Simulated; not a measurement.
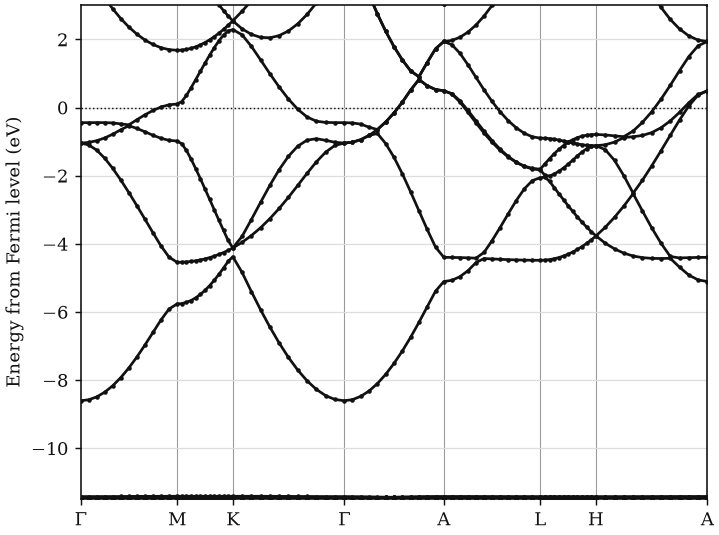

Band structure. Energies are counted from the Fermi level. The path runs straight from each named point to the next.

Question: Which Bravais lattice do the labels of the path belong to?

Answer: A hexagonal (primitive) lattice: the path Γ–M–K–Γ–A–L–H–A runs through the special points of its Brillouin zone.

Structure: AlB2-type Be₂Hf, space group P6/mmm (No. 191), 3 atoms in the cell; a = 3.780 Å, c = 3.170 Å (hexagonal axes).

r2SCAN, all-electron LAPW, no spin polarisation, no spin-orbit coupling, 8×8×8 k mesh, Fermi-Dirac smearing of 0.05 eV.

Question: Does this material conduct, going by its bands?

Answer: A metal: 3 bands cross the Fermi level along this path.

Spin-orbit coupling is left out, which matters for Hf. The cell comes from a database of computed structures, and whether it is the stable form of this composition wasn't checked. Bands are joined in order of energy, so crossings between the computed points show as kinks or gaps.

The r2SCAN band structure behind this (3 atoms in its input) needed 12 s on 2 threads of Arm Neoverse V1, with a peak memory of 0.36 GiB. The host was shared, so the time is rough. The program was a development build.
